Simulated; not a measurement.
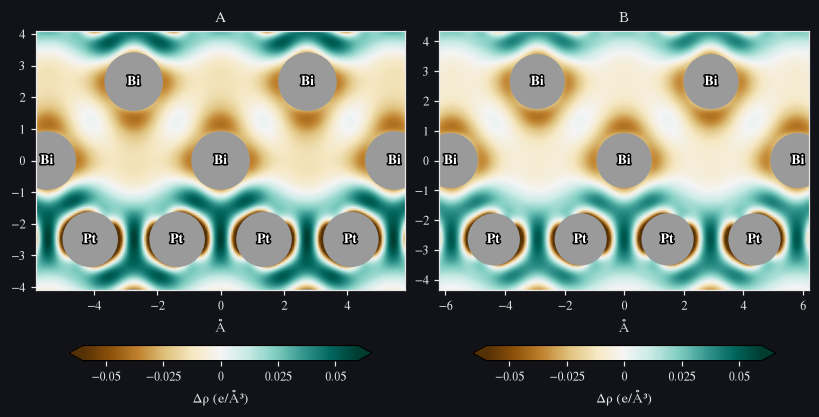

BiPt: deformation density on the (110) plane of the conventional cell at two volumes, with the same fractional coordinates and one colour scale. Grey discs cover the cores.

Space group P6_3/mmc.

Method: DFT PBE, scalar-relativistic, plane waves, PAW.

### Which panel is the larger cell, by how much, and what changes?

B is the larger cell: B has 120 % of the volume of A.
From A to B, Pt–Pt goes from 2.75 to 2.92 Å, and Δρ at its midpoint from +0.06 to +0.05 e/Å³.
From A to B, Bi–Pt goes from 2.84 to 3.02 Å, and Δρ at its midpoint from +0.05 to +0.04 e/Å³.
The pressure is 8.2 GPa in A and −9.2 GPa in B.
The rearranged charge is 0.24 e an atom in A and 0.24 e in B.

Run times: of two timed runs behind this (inputs of 4 atoms), the shorter needed 26 s of wall time and the longer 27 s, on one thread of Arm Neoverse V2. The hosts were shared, and the program was a development build.
